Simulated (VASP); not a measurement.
# What a change does: single-point calculation on Ni

System: Ni (1 atom in the cell).
Method of run A: Kohn-Sham DFT of a periodic cell, LDA, VASP PAW LDA potentials, recommended, spin-polarised (VASP 6.6.1).

The structure derives from an entry of the Crystallography Open Database. 

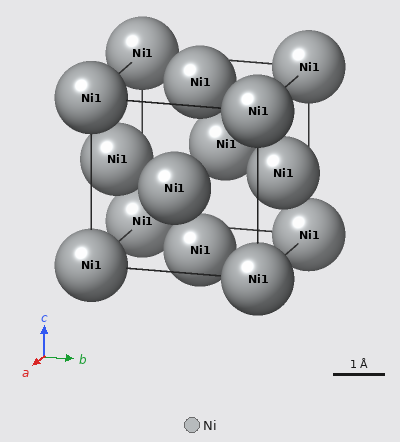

The structure as given in the input (spheres-only view of the cell 4 times as large as that of the calculation, set on its symmetry axes, seen slightly off an axis; atoms are numbered from 1 in the order of the input).

**INCAR, run A**
```
SYSTEM = Ni
  ALGO = Fast
  EDIFF = 1E-7
  ENCUT = 520
  GGA = CA
  ISIF = 2
  ISMEAR = 0
  ISPIN = 2
  LASPH = .TRUE.
  LCHARG = .FALSE.
  LMAXMIX = 4
  LORBIT = 11
  LREAL = .FALSE.
  LWAVE = .FALSE.
  MAGMOM = 0.8
  NELM = 100
  PREC = Accurate
  SIGMA = 0.1
```

**KPOINTS, run A**
```
k-points
0
G
  20 20 20
  0 0 0
```

**POSCAR, run A**
```
Ni                                      
1.0
    0.0000000000      1.7117146087      1.7117146087
    1.7117146087      0.0000000000      1.7117146087
    1.7117146087      1.7117146087      0.0000000000
  Ni            
     1
Direct
     0.0000000000000000    0.0000000000000000    0.0000000000000000
```

Launched with:
```bash
cat potpaw_LDA.64/Ni/POTCAR > POTCAR
mpirun -np 1 vasp_std > vasp.out
```

Hardware: 1 thread of Intel Xeon (Sapphire Rapids), 360 GiB of memory available, shared host.

**OSZICAR and lines of OUTCAR (run A)**
```
N       E                     dE             d eps       ncg     rms          rms(c)
DAV:   1     0.214625564664E+02    0.21463E+02   -0.48547E+03  9417   0.147E+03
DAV:   2    -0.726196085184E+01   -0.28725E+02   -0.27593E+02  9323   0.167E+02
DAV:   3    -0.769869258850E+01   -0.43673E+00   -0.43589E+00 10588   0.273E+01
DAV:   4    -0.770275736324E+01   -0.40648E-02   -0.40643E-02 10474   0.231E+00
DAV:   5    -0.770286064747E+01   -0.10328E-03   -0.10328E-03 10536   0.320E-01    0.110E+01
RMM:   6    -0.687630458809E+01    0.82656E+00   -0.46518E+00 10750   0.390E+01    0.604E+00
RMM:   7    -0.661211084035E+01    0.26419E+00   -0.72290E-01 10598   0.162E+01    0.240E+00
RMM:   8    -0.658578009515E+01    0.26331E-01   -0.16882E-02 12290   0.146E+00    0.920E-01
RMM:   9    -0.658369405397E+01    0.20860E-02   -0.24665E-03 11830   0.771E-01    0.236E-01
RMM:  10    -0.658317220503E+01    0.52185E-03   -0.51165E-04 12329   0.351E-01    0.773E-02
RMM:  11    -0.658307265253E+01    0.99553E-04   -0.13702E-04 11971   0.193E-01    0.356E-02
RMM:  12    -0.658307692836E+01   -0.42758E-05   -0.42940E-05 13265   0.609E-02    0.905E-03
RMM:  13    -0.658307763649E+01   -0.70813E-06   -0.47310E-06 12474   0.244E-02    0.247E-03
RMM:  14    -0.658307768305E+01   -0.46556E-07   -0.89791E-07  9411   0.922E-03
   1 F= -.65830777E+01 E0= -.65787571E+01  d E =-.864122E-02  mag=     0.5998
[... from OUTCAR:]
  free energy    TOTEN  =        -6.58307768 eV
  energy without entropy =       -6.57443646  energy(sigma->0) =       -6.57875707
 E-fermi :  10.2345     XC(G=0): -14.1013     alpha+bet :-17.7062
  free  energy   TOTEN  =        -6.5830776830 eV
  energy  without entropy=       -6.5744364585  energy(sigma->0) =       -6.57875707
```

For run B the input was changed thus:
```diff
-    0.0000000000      1.7117146087      1.7117146087
-    1.7117146087      0.0000000000      1.7117146087
-    1.7117146087      1.7117146087      0.0000000000
+    0.0000000000      1.6587406504      1.6587406504
+    1.6587406504      0.0000000000      1.6587406504
+    1.6587406504      1.6587406504      0.0000000000
```

Predict how the results change.

With the same functional and potentials, run B lies 76.9 meV per atom higher. The pressure goes from −0.02 to 29.88 GPa. The volume per atom goes from 10.03 to 9.13 Å³. The SCF takes 15 iterations against 14. The plane waves at Γ go from 290.0 to 262.0.

**OSZICAR and lines of OUTCAR (run B)**
```
N       E                     dE             d eps       ncg     rms          rms(c)
DAV:   1     0.215690042542E+02    0.21569E+02   -0.49077E+03  9472   0.151E+03
DAV:   2    -0.718450257192E+01   -0.28754E+02   -0.27679E+02  9282   0.170E+02
DAV:   3    -0.759466712901E+01   -0.41016E+00   -0.40808E+00 10509   0.268E+01
DAV:   4    -0.759840079896E+01   -0.37337E-02   -0.37331E-02 10321   0.225E+00
DAV:   5    -0.759848765809E+01   -0.86859E-04   -0.86857E-04 10611   0.301E-01    0.124E+01
RMM:   6    -0.671579455021E+01    0.88269E+00   -0.37538E+00 10758   0.353E+01    0.543E+00
RMM:   7    -0.654017449449E+01    0.17562E+00   -0.49522E-01 10699   0.135E+01    0.288E+00
RMM:   8    -0.650841332343E+01    0.31761E-01   -0.19609E-02 12229   0.156E+00    0.948E-01
RMM:   9    -0.650665211693E+01    0.17612E-02   -0.33055E-03 11979   0.879E-01    0.257E-01
RMM:  10    -0.650621934699E+01    0.43277E-03   -0.65093E-04 12652   0.365E-01    0.976E-02
RMM:  11    -0.650613329725E+01    0.86050E-04   -0.19231E-04 11471   0.253E-01    0.349E-02
RMM:  12    -0.650613953474E+01   -0.62375E-05   -0.55690E-05 13374   0.701E-02    0.126E-02
RMM:  13    -0.650613973990E+01   -0.20517E-06   -0.61067E-06 13033   0.266E-02    0.379E-03
RMM:  14    -0.650613983952E+01   -0.99619E-07   -0.10457E-06 10300   0.958E-03    0.650E-04
RMM:  15    -0.650613984414E+01   -0.46125E-08   -0.13584E-07  6292   0.469E-03
   1 F= -.65061398E+01 E0= -.65018110E+01  d E =-.865766E-02  mag=     0.5631
[... from OUTCAR:]
  free energy    TOTEN  =        -6.50613984 eV
  energy without entropy =       -6.49748218  energy(sigma->0) =       -6.50181101
 E-fermi :  11.7812     XC(G=0): -14.6853     alpha+bet :-19.4574
  free  energy   TOTEN  =        -6.5061398441 eV
  energy  without entropy=       -6.4974821839  energy(sigma->0) =       -6.50181101
```

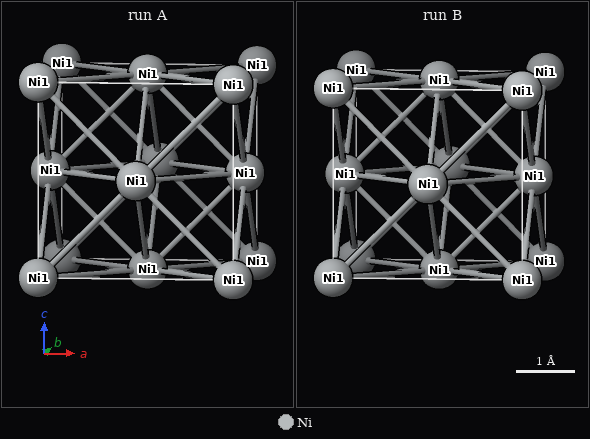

The two input geometries at one scale (ball-and-stick view of the cell 4 times as large as that of the calculation, set on its symmetry axes, seen at an oblique angle). No atom moves by more than 0.005 Å relative to the cell. Cell: a = b = c 3.423 → 3.317 Å (−3.1 %). Volume −9.0 %. Among the contacts that change: Ni1–Ni1 2.421 → 2.346 Å.

**The two runs side by side**

| quantity | run A | run B |
| --- | --- | --- |
| outcome | converged | converged |
| free energy per atom (eV) | −6.5831 | −6.5061 |
| energy per atom, smearing taken to zero (eV) | −6.5788 | −6.5018 |
| gap on the mesh (eV) | 0.00 | 0.00 |
| net moment of the cell (μB) | 0.60 | 0.56 |
| pressure (GPa) | −0.02 | 29.88 |
| volume per atom (Å³) | 10.03 | 9.13 |
| largest force (eV/Å) | 0.000 | 0.000 |
| SCF iterations | 14 | 15 |
| irreducible k-points | 256 | 256 |
| plane waves at Γ | 290 | 262 |

For run B: The cell is under a pressure of 30 GPa at this level, so it is not at its volume of zero pressure.

Time and hardware: of two timed runs behind this (LDA single point), the shorter took 35 s of wall time and the longer 40 s, on one MPI rank of Intel Xeon Platinum 8488C (Sapphire Rapids). The machines were shared with other jobs, which can slow a run.
